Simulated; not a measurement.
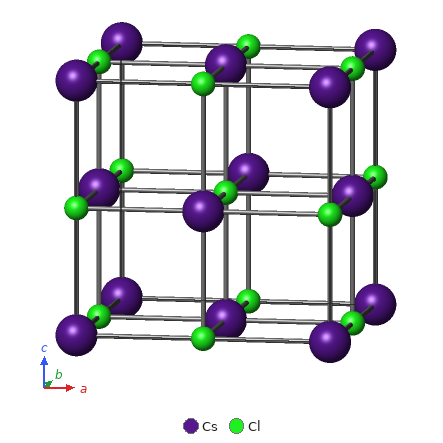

Drawn in the ball-and-stick manner and seen slightly off an axis. Atoms at the boundary of the conventional unit cell (the box) are drawn once for each face, edge or corner they touch. Cell: a = 6.74 Å, b = 6.74 Å, c = 6.74 Å, α = 90.00°, β = 90.00°, γ = 90.00°.

Source of the structure: a structure as deposited in the Crystallography Open Database. Earlier steps of the study, as a rule a relaxation of our own, may have changed the cell and positions, so they can lie some per cent off the listed ones. A calculation with the program used it as input.

In words:

Answer. The solid is CsCl. Its lattice is face-centred cubic, its space group Fm-3m (No. 225). Prototype: rock salt (NaCl type). Cell content: 4 Cs, 4 Cl, that is 4 formula units. Around each Cs lie six Cl in an octahedral arrangement at about 3.4 Å. About every Cl there are six Cs in an octahedral arrangement at about 3.4 Å. The bonds build a three-dimensional framework.

Results below were computed with an electronic-structure code, DFT LDA, scalar-relativistic, plane waves, PAW; the settings were a cutoff energy of 420 eV, k-points about 0.27 Å⁻¹ apart, Gaussian smearing of 0.02 eV, no spin polarisation.

Predict the gap.

Answer. An insulator at this level, with a gap of 4.73 eV, indirect.

What net charge does each kind of atom have (Bader)?

Answer. Cs +0.81 e; Cl -0.81 e.

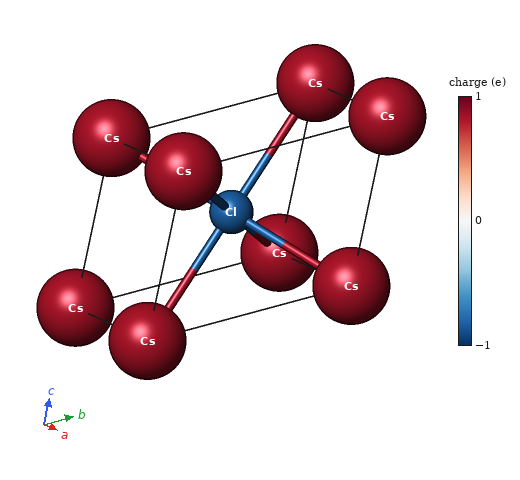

The atoms coloured by those charges. The run's cell of 2 atoms is drawn, so axes and origin can differ from the first picture.

Has the structure come to rest?

Answer. Yes. All forces vanish to within 0.01 eV/Å. The pressure is 0.0 GPa, close to zero.

The LDA single point behind this (2 atoms in its input) took 12 s of wall time on one thread of Arm Neoverse V1, with a peak memory of 0.3 GiB. The command was `dft run input.yaml --threads 1 --pin off --max-ram 2560MiB --backend cpu --events-out ev --progress --plain --runs-dir out`. The host was shared, and the program was a development build.
